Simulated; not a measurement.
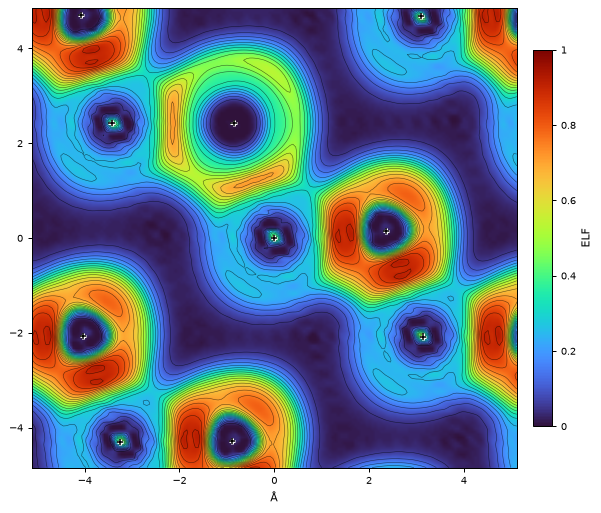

The electron localisation function on a plane through atoms (crosses mark nuclei in the plane).

Computed with DFT PBE, scalar-relativistic, plane waves, PAW.

Candidates:
A. Ga₁₆SbP₁₅ (cell with a defect), a = 9.54 Å, b = 9.54 Å, c = 9.54 Å, α = 109.47°, β = 109.47°, γ = 109.47°. 
B. ZnS, a = 3.84 Å, b = 3.84 Å, c = 6.30 Å, α = 90.00°, β = 90.00°, γ = 120.00°. Space group P6₃mc; a cell that goes back to a database of computed crystals (as listed there, or changed since), not necessarily the ambient phase.
C. SnO₂, a = 6.83 Å, b = 6.83 Å, c = 8.08 Å, α = 115.00°, β = 115.00°, γ = 90.00°. Space group P4₂/mnm; a cell that goes back to a database of computed crystals (as listed there, or changed since), not necessarily the ambient phase.

> Which candidate gave the map?

Candidate A: Ga₁₆SbP₁₅ on the (001) plane of the calculation cell, which holds Ga, Sb and P. Ga–P (2.36 Å): the ELF peaks at about 0.90 in the valence shell of P, 0.7 Å from its nucleus, and is about 0.75 at the midpoint. Ga–Sb (2.57 Å): the ELF peaks at about 0.70 between the atoms.

Wall-clock times: PBE single point (24 atoms), 4.1 s on 4 threads of Intel Xeon Platinum 8488C (Sapphire Rapids); PBE relaxation (32 atoms), 30 s on 4 threads of AMD EPYC 9R45 (Zen 5); PBE cell relaxation (4 atoms), 35 s on one thread of Arm Neoverse V2. This isn't a like-for-like benchmark. The hosts were shared, so the times are rough. The program was a development build.
